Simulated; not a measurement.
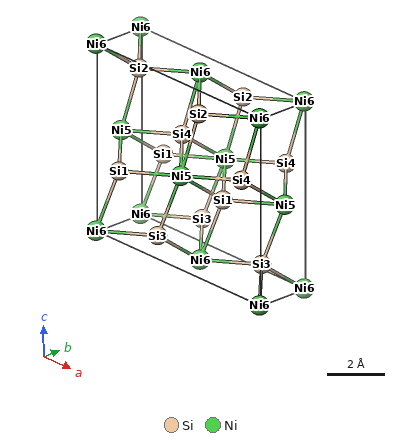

Fig. 1: The structure as given in the input (ball-and-stick view of the cell 2 times as large as that of the calculation, set on its symmetry axes, seen slightly off an axis; atoms are numbered from 1 in the order of the input). An atom can appear more than once, as a periodic image.

# Two runs on NiSi₂

System: NiSi₂ (6 atoms in the cell).
Method of run A: DFT PBE, scalar-relativistic, plane waves, PAW, no spin polarisation.

The structure derives from an entry of the Crystallography Open Database. Text and figures count atoms from 1; the logs count them from 0 in places.

### Input, run A
```yaml
crystal:
  lattice:
    - [0.0, -2.7234129054, -2.7234129054]
    - [-2.7234129054, 0.0, -2.7234129054]
    - [2.7234129054, 2.7234129054, -5.4468258107]
  atoms:
    - { symbol: Si, position: [0.1313883463, 0.112224276, 0.6249990314] }
    - { symbol: Si, position: [0.6186116537, 0.637775724, 0.1250009686] }
    - { symbol: Si, position: [0.3686116537, 0.387775724, 0.8750009686] }
    - { symbol: Si, position: [0.8813883463, 0.862224276, 0.3749990314] }
    - { symbol: Ni, position: [0.5089941783, 0.4820116035, 0.5000000399] }
    - { symbol: Ni, position: [0.9910058217, 0.0179883965, -3.99e-08] }
basis:
  ecutwfc: 420
kpoints:
  mp_grid: { grid: [12, 12, 14] }
hamiltonian:
  xc: pbe
scf:
  occupations: { method: gaussian, width: 0.15 }
output:
  forces: true
  stress: true
  eigenvalues: true
```

Launched with:
```bash
dft run input.yaml --threads 2 --pin off --max-ram 5120MiB --backend cpu --events-out ev --progress --plain --runs-dir out
```

Hardware: 2 threads of Intel Xeon @ 2.70GHz, 189 GiB of memory available, shared host.

### Output, shortened to warnings, some set-up lines, iterations and results (run A)
```
Warning: crystal.symmetry: narrowed to the stabiliser of the k-point mesh — unitary ops 4 → 2; excluded 2 operations that carry a point of the 12×12×14 mesh (shift [0, 0, 0]) off the mesh (the run samples exactly the mesh kpoints.mp_grid names, as under crystal.symmetry.detect: false, and its converged state has the mesh's symmetry, not the crystal's; ε∞, the Born charges and the force constants …
Basis set: ecut = 420 eV, 1545 PW (Γ), exchange–correlation on 54×54×90 points (8 copies of the dense FFT grid, shifted against one another)
Symmetry: 2 space group operations
k-points: 1012 of 2016
Initial density: superposition of atomic densities (neutral atoms: chi_scale 0, normalization atom), corrected by the library's trained network
[...]
SCF iter   1: F=—  HF=-14224.809169 eV  |F-HF|=—  |Δ(HF+E_count)|=         —  Δρ=9.92e-3  dr2=5.70e-2  ethr=1.77e-3  ⟨swp⟩=5.8  Hψ=140799  notcnv=0
SCF iter   2: F=—  HF=-14224.803987 eV  |F-HF|=—  |Δ(HF+E_count)|=   5.18e-3  Δρ=3.44e-3  dr2=8.52e-3  ethr=1.10e-4  ⟨swp⟩=1.0  Hψ=40495  notcnv=0  defer=1
SCF iter   3: F=—  HF=-14224.803115 eV  |F-HF|=—  |Δ(HF+E_count)|=   8.72e-4  Δρ=5.87e-4  dr2=3.56e-4  ethr=1.64e-5  ⟨swp⟩=1.1  Hψ=32315  notcnv=0  defer=1
SCF iter   4: F=—  HF=-14224.803171 eV  |F-HF|=—  |Δ(HF+E_count)|=   5.62e-5  Δρ=2.38e-4  dr2=4.39e-5  ethr=6.84e-7  ⟨swp⟩=2.1  Hψ=50046  notcnv=0  defer=2
SCF iter   5: F=—  HF=-14224.803193 eV  |F-HF|=—  |Δ(HF+E_count)|=   2.13e-5  Δρ=7.07e-5  dr2=6.74e-6  ethr=8.44e-8  ⟨swp⟩=2.0  Hψ=42007  notcnv=0  defer=2
SCF iter   6: F=—  HF=-14224.803197 eV  |F-HF|=—  |Δ(HF+E_count)|=   4.12e-6  Δρ=4.53e-5  dr2=1.09e-6  ethr=1.30e-8  ⟨swp⟩=2.0  Hψ=50558  notcnv=0  defer=2
SCF iter   7: F=—  HF=-14224.803197 eV  |F-HF|=—  |Δ(HF+E_count)|=   2.59e-7  Δρ=1.58e-5  dr2=2.04e-7  ethr=2.10e-9  ⟨swp⟩=2.0  Hψ=49496  notcnv=0  defer=2
SCF iter   8: F=-14224.803197 eV  HF=-14224.803197 eV  |F-HF|=1.63e-9  |Δ(HF+E_count)|=   1.50e-8  Δρ=1.69e-6  dr2=2.85e-9  ethr=1.92e-10  ⟨swp⟩=8.0  Hψ=134729  notcnv=0
SCF 1 converged in 8 iterations: F = -14224.803197 eV  dr2 = 2.85e-9
SCF converged after 8 iterations
Free energy (F): -14224.803197 eV
Harris-Foulkes:  -14224.803197 eV  (|F-HF|=1.63e-9)
Internal energy: -14224.781561 eV  (E = F + TS)
E sigma→0 (E₀):  -14224.792379 eV
Entropy (-TS):   -0.021636 eV (-3.606 meV/atom)
Fermi energy:    12.871320 eV
--- Per-component energies (eV) ---
  E_band       = -703.043156
  E_kinetic    = 738.345220
  E_local      = -9870.480394  (includes V_loc(G=0)·N_el)
  E_nonlocal   = 1359.404929
  E_hartree    = 4266.645228
  E_xc         = -397.546302
  E_vxc        = -415.634446  (∫ρ·V_xc dr)
  E_paw        = -5303.014220  (= ΣΔE_a)
  E_vpaw       = -1047.963934  (= ΣTr[D̂ρ^β])
  E_aug_tail   = 0.001114  (compensation charges beyond the density's cutoff)
  E_ewald      = -5018.137137
  E_smearing   = -0.021636  (= −TS)
  E_closure    = 0.000000  (closes the sum)
  Σ components = -14224.803197   (vs F -14224.803197, Δ=0.00e0)
--- Forces (eV/Å), atoms counted from 1 ---
  atom   1  Si    -0.04777087     0.01311278    -0.01420713
  atom   2  Si     0.02076908    -0.02016352     0.01898757
  atom   3  Si     0.04777087    -0.01311278     0.01420713
  atom   4  Si    -0.02076908     0.02016352    -0.01898757
  atom   5  Ni    -0.09845544     0.04902439    -0.04880040
  atom   6  Ni     0.09845544    -0.04902439     0.04880040
  max |Σ_I F_I| component: 0.00e0 eV/Å
--- Stress (GPa, compression-positive) ---
       -0.095147      -0.065271       0.060645
       -0.065271      -0.088343      -0.007204
        0.060645      -0.007204      -0.103234
  P = ⅓ Tr σ = -0.0956 GPa (-0.956 kbar)
```

The input of run B differs as follows (lines with − go, lines with + come):
```diff
-  ecutwfc: 420
+  ecutwfc: "700 eV"
-  mp_grid: { grid: [12, 12, 14] }
+  mp_grid: { grid: [4, 4, 5] }
+  n_extra_bands: 2
```

Predict how the results change.

The free energy of run B is 14.0 meV per atom higher, the joint effect of these numerical settings. The pressure goes from −0.10 to 0.57 GPa. The largest force goes from 0.120 to 0.100 eV/Å. The number of SCF iterations is the same. The irreducible k-points go from 1012 to 42. The plane waves at Γ go from 1545 to 3381. On the same kind of shared host run B took about 0.11 times as long.

### Output, shortened to warnings, some set-up lines, iterations and results (run B)
```
Warning: crystal.symmetry: narrowed to the stabiliser of the k-point mesh — unitary ops 4 → 2; excluded 2 operations that carry a point of the 4×4×5 mesh (shift [0, 0, 0]) off the mesh (the run samples exactly the mesh kpoints.mp_grid names, as under crystal.symmetry.detect: false, and its converged state has the mesh's symmetry, not the crystal's; ε∞, the Born charges and the force constants of …
Basis set: ecut = 700 eV, 3381 PW (Γ), exchange–correlation on 72×72×120 points (8 copies of the dense FFT grid, shifted against one another)
Symmetry: 2 space group operations
k-points: 42 of 80
Initial density: superposition of atomic densities (neutral atoms: chi_scale 0, normalization atom), corrected by the library's trained network
[...]
SCF iter   1: F=—  HF=-14224.728654 eV  |F-HF|=—  |Δ(HF+E_count)|=         —  Δρ=1.24e-2  dr2=9.10e-2  ethr=1.77e-3  ⟨swp⟩=5.9  Hψ=5220  notcnv=0
SCF iter   2: F=—  HF=-14224.720157 eV  |F-HF|=—  |Δ(HF+E_count)|=   8.50e-3  Δρ=2.30e-3  dr2=1.82e-3  ethr=1.75e-4  ⟨swp⟩=2.2  Hψ=2212  notcnv=0
SCF iter   3: F=—  HF=-14224.719375 eV  |F-HF|=—  |Δ(HF+E_count)|=   7.82e-4  Δρ=1.27e-3  dr2=1.37e-3  ethr=3.50e-6  ⟨swp⟩=2.0  Hψ=2236  notcnv=0
SCF iter   4: F=—  HF=-14224.719356 eV  |F-HF|=—  |Δ(HF+E_count)|=   1.95e-5  Δρ=5.10e-4  dr2=2.27e-4  ethr=2.63e-6  ⟨swp⟩=2.3  Hψ=1597  notcnv=0
SCF iter   5: F=—  HF=-14224.719416 eV  |F-HF|=—  |Δ(HF+E_count)|=   6.01e-5  Δρ=2.10e-4  dr2=4.47e-5  ethr=4.36e-7  ⟨swp⟩=2.1  Hψ=1568  notcnv=0
SCF iter   6: F=—  HF=-14224.719384 eV  |F-HF|=—  |Δ(HF+E_count)|=   3.14e-5  Δρ=5.71e-5  dr2=3.24e-6  ethr=8.60e-8  ⟨swp⟩=2.0  Hψ=1934  notcnv=0
SCF iter   7: F=—  HF=-14224.719386 eV  |F-HF|=—  |Δ(HF+E_count)|=   1.89e-6  Δρ=1.11e-5  dr2=1.08e-7  ethr=6.23e-9  ⟨swp⟩=2.0  Hψ=1923  notcnv=0
SCF iter   8: F=-14224.719386 eV  HF=-14224.719386 eV  |F-HF|=5.60e-10  |Δ(HF+E_count)|=   6.02e-8  Δρ=2.09e-6  dr2=2.00e-9  ethr=1.92e-10  ⟨swp⟩=5.7  Hψ=5857  notcnv=0
SCF 1 converged in 8 iterations: F = -14224.719386 eV  dr2 = 2.00e-9
SCF converged after 8 iterations
Free energy (F): -14224.719386 eV
Harris-Foulkes:  -14224.719386 eV  (|F-HF|=5.60e-10)
Internal energy: -14224.698075 eV  (E = F + TS)
E sigma→0 (E₀):  -14224.708731 eV
Entropy (-TS):   -0.021312 eV (-3.552 meV/atom)
Fermi energy:    12.785526 eV
--- Per-component energies (eV) ---
  E_band       = -703.460223
  E_kinetic    = 738.400564
  E_local      = -9870.967540  (includes V_loc(G=0)·N_el)
  E_nonlocal   = 1360.455266
  E_hartree    = 4266.765489
  E_xc         = -397.629125
  E_vxc        = -415.717177  (∫ρ·V_xc dr)
  E_paw        = -5303.585818  (= ΣΔE_a)
  E_vpaw       = -1049.165601  (= ΣTr[D̂ρ^β])
  E_aug_tail   = 0.000226  (compensation charges beyond the density's cutoff)
  E_ewald      = -5018.137137
  E_smearing   = -0.021312  (= −TS)
  E_closure    = -0.000000  (closes the sum)
  Σ components = -14224.719386   (vs F -14224.719386, Δ=0.00e0)
--- Forces (eV/Å), atoms counted from 1 ---
  atom   1  Si    -0.06529984    -0.01688972     0.01012721
  atom   2  Si    -0.01835703    -0.03615054     0.03021265
  atom   3  Si     0.06529984     0.01688972    -0.01012721
  atom   4  Si     0.01835703     0.03615054    -0.03021265
  atom   5  Ni    -0.08171535     0.04079916    -0.04124641
  atom   6  Ni     0.08171535    -0.04079916     0.04124641
  max |Σ_I F_I| component: 0.00e0 eV/Å
--- Stress (GPa, compression-positive) ---
        0.616509      -0.735036       0.635081
       -0.735036       0.520486       0.539522
        0.635081       0.539522       0.562412
  P = ⅓ Tr σ = 0.5665 GPa (5.665 kbar)
```

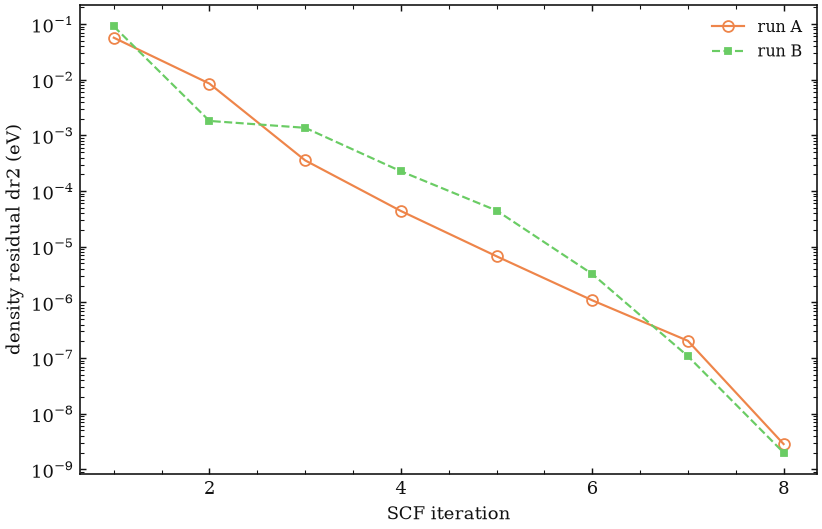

Fig. 2: Convergence of the two runs: density residual dr2 against the SCF iteration. Run A takes 8 iterations in all, and run B takes 8.

### The two runs side by side

| quantity | run A | run B |
| --- | --- | --- |
| outcome | converged | converged |
| free energy per atom (eV) | −2370.8005 | −2370.7866 |
| energy per atom, smearing taken to zero (eV) | −2370.7987 | −2370.7848 |
| gap on the mesh (eV) | 0.00 | 0.00 |
| pressure (GPa) | −0.10 | 0.57 |
| largest force (eV/Å) | 0.120 | 0.100 |
| SCF iterations | 8 | 8 |
| irreducible k-points | 1012 | 42 |
| plane waves at Γ | 1545 | 3381 |
| wall time (shared host) | 65 s | 7.2 s |

For both runs: Warnings: the k-point mesh lowers the symmetry that the run can use. The run has no spin polarisation, so a magnetic state may lie lower. For run B: These settings are looser than, or depart from, a standard set-up, so the numbers are not reference values for this system.
